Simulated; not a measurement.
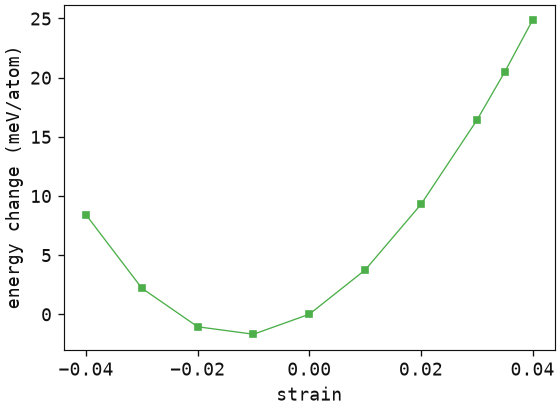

Plotted: energy change against strain.

Method: homogeneous strain of a crystal along one Voigt pattern with engineering shear, fractional coordinates fixed, by plane-wave density functional theory with PAW datasets, free energies less that of the undisturbed cell, pressure positive in compression; scalar-relativistic. Level: PBEsol, no spin polarisation.

Question: For which of these solids was it computed?
A. Si, I4/mmm (No. 139), 14.0 Å³/atom, strain pattern [1, -1, 0, 0, 0, 0]
B. MoP, P-6m2 (No. 187), 14.4 Å³/atom, strain pattern [0, 0, 1, 0, 0, 0]
C. SnS, Fm-3m (No. 225), 24.4 Å³/atom, strain pattern [0, 1, 0, 0, 0, 0]

Answer: C, SnS: energy change from −1.69 meV/atom to 24.85 meV/atom. The others give: Si, energy change from 0.00 meV/atom to 54.93 meV/atom; MoP, energy change from −1.77 meV/atom to 16.48 meV/atom.

For MoP, limits of the calculation: reference crystal is not relaxed; wide smearing.

For Si, limits of the calculation: reference crystal is not relaxed.

For SnS, limits of the calculation: reference crystal is not relaxed.

Timing: 29 of the runs behind this (PBEsol single point) needed 3.3 to 20 s of wall time each (median 18 s), on one thread of Intel Xeon at 2.5 GHz (Skylake/Cascade Lake). The hosts were shared with other jobs. The program was a development build.
